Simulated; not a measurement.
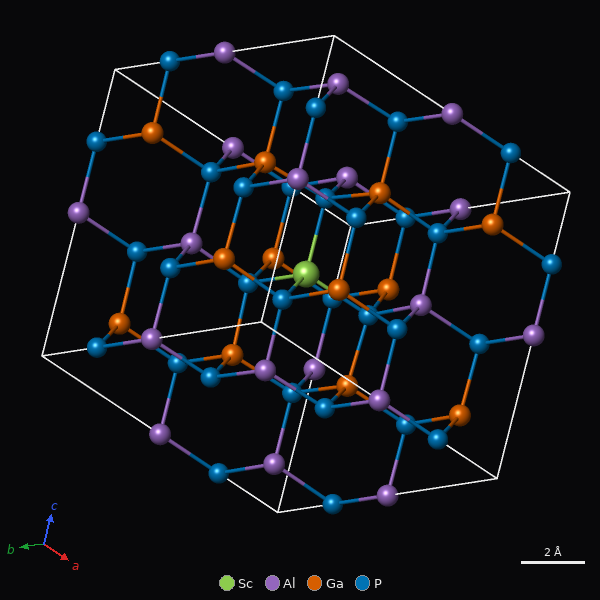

This ball-and-stick model is shown from a general direction. The frame is the supercell; atoms at its boundary are shown with their periodic copies. The host is AlGaP2, in a cell of 32 sites, and the cell is neutral.

What imperfection does the supercell contain?

Answer. Scandium on an aluminium site (a substitutional impurity). It is bonded to four P in a tetrahedral arrangement at about 2.5 Å.

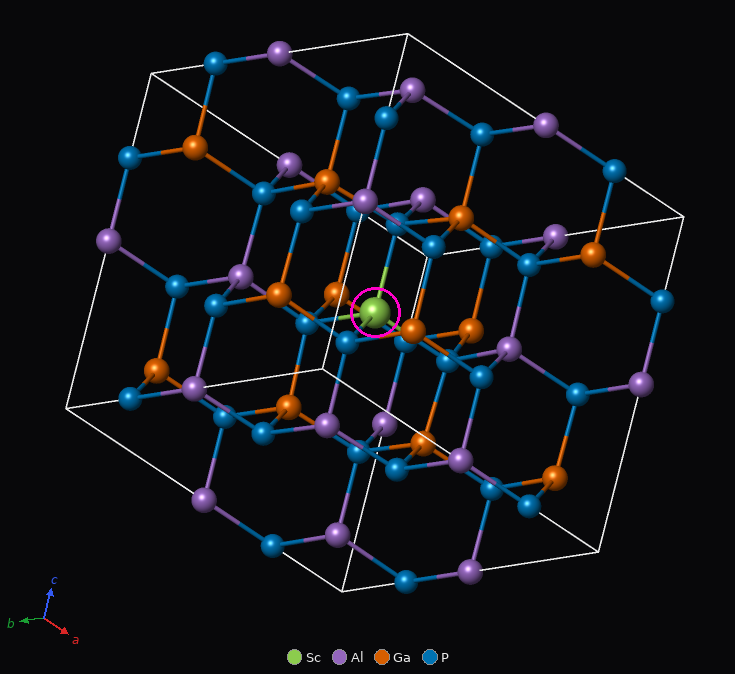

The same cell with a ring at the defect's site.

The atoms were relaxed in the host's cell with the program, DFT PBE, scalar-relativistic, plane waves, PAW.

Time and hardware: the PBE relaxation behind this took 57 s of wall time on 4 threads of Intel Xeon Platinum 8488C (Sapphire Rapids). Shared machine; development build.
